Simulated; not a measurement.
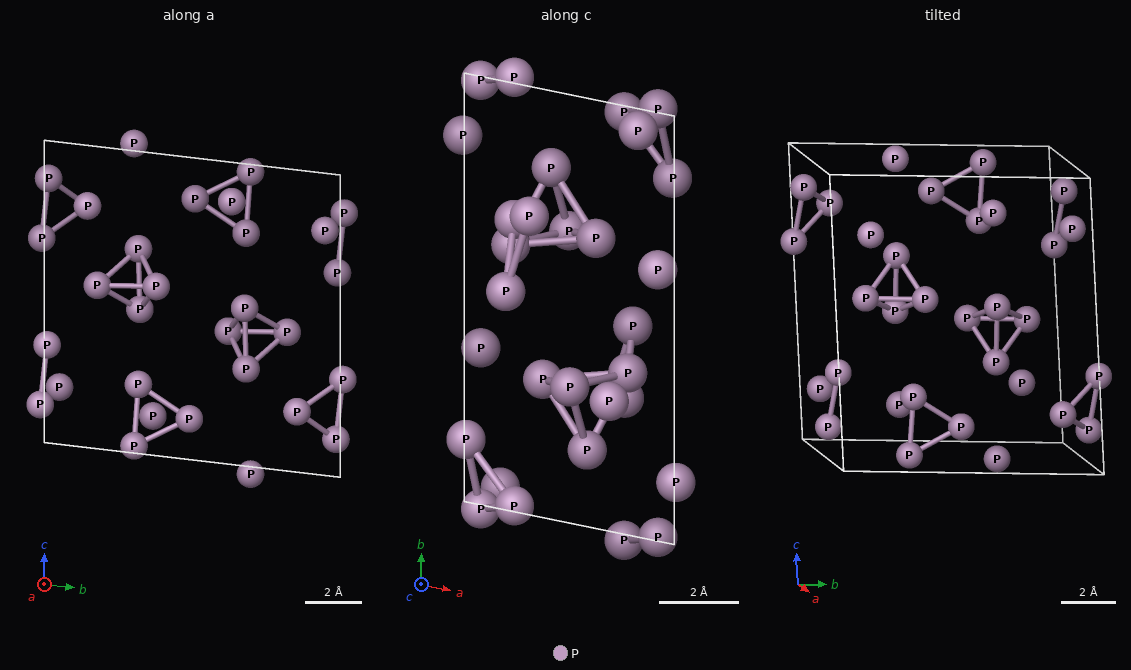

An orthographic ball-and-stick view of the structure, along the a axis, along the c axis and slightly off an axis. The conventional unit cell is outlined; an atom on or near a face, edge or corner is repeated at each equivalent position.

Lattice: a = 5.503 Å, b = 10.884 Å, c = 11.024 Å, α = 94.68°, β = 99.83°, γ = 100.55°.

**How many atoms does the box hold, once sharing is allowed for?**

24 (phosphorus), counting shared atoms by their share.

**Describe the environment of the P atoms.**

Each P has three P in a trigonal pyramidal arrangement at about 2.2 Å.

**Describe the connectivity.**

The bonds build separate P4 groups.

The structure was taken from a measured structure from the Crystallography Open Database. The atoms were relaxed in a fixed cell with DFT, PBE, plane-wave PAW, scalar-relativistic, frozen cores.

Cost: the run behind this (24 atoms in its input) took 2.5 min of wall time on 4 threads of Intel Xeon Platinum 8488C (Sapphire Rapids), with a peak memory of 2.2 GiB. The host was shared, so the time is rough. The program was a development build.
